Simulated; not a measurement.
Crystal: TaN, a calculation's input that goes back to an entry of the Crystallography Open Database (an earlier step may have relaxed or displaced it).

```yaml
crystal:
  lattice:
    - [2.93800, 0.00000, 0.00000]
    - [-1.46900, 2.54438, 0.00000]
    - [0.00000, 0.00000, 2.88300]
  atoms:
    - { symbol: Ta, position: [0.33333, 0.66667, 0.50000] }
    - { symbol: N, position: [0.00000, 0.00000, 0.00000] }
```

What does its first Brillouin zone look like, and which path through it is standard?

It has a primitive hexagonal lattice (hP; extended symbol hP2). The zone is a hexagonal prism in its combinatorial type: 8 faces (6 with 4 edges, 2 with 6 edges), 18 edges, 12 vertices. Path: Γ–M–K–Γ–A–L–H–A | L–M | H–K.

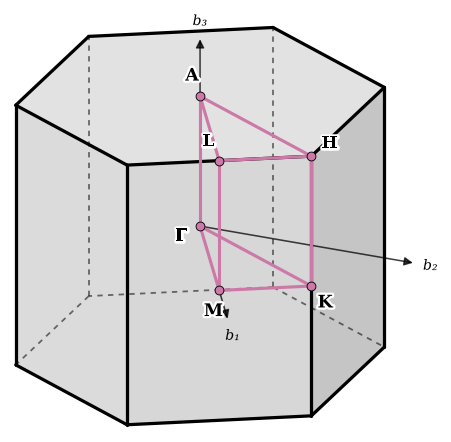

Labels and path follow the convention of Hinuma et al. (2017), as computed by seekpath; the arrows show the directions of the reciprocal primitive vectors b₁, b₂, b₃, in which coordinates are given; lengths include the factor 2π.

```tsv
point	k₁	k₂	k₃	length of k (1/Å)
Γ	0	0	0	0.000
A	0	0	1/2	1.090
K	1/3	1/3	0	1.426
H	1/3	1/3	1/2	1.794
M	1/2	0	0	1.235
L	1/2	0	1/2	1.647
```

Run time: a run of the PBEsol single point behind this (2 atoms in its input) took 8.9 s of wall time on one thread of Arm Neoverse V2, with a peak memory of 0.39 GiB. The host was shared with other jobs. The program was a development build.
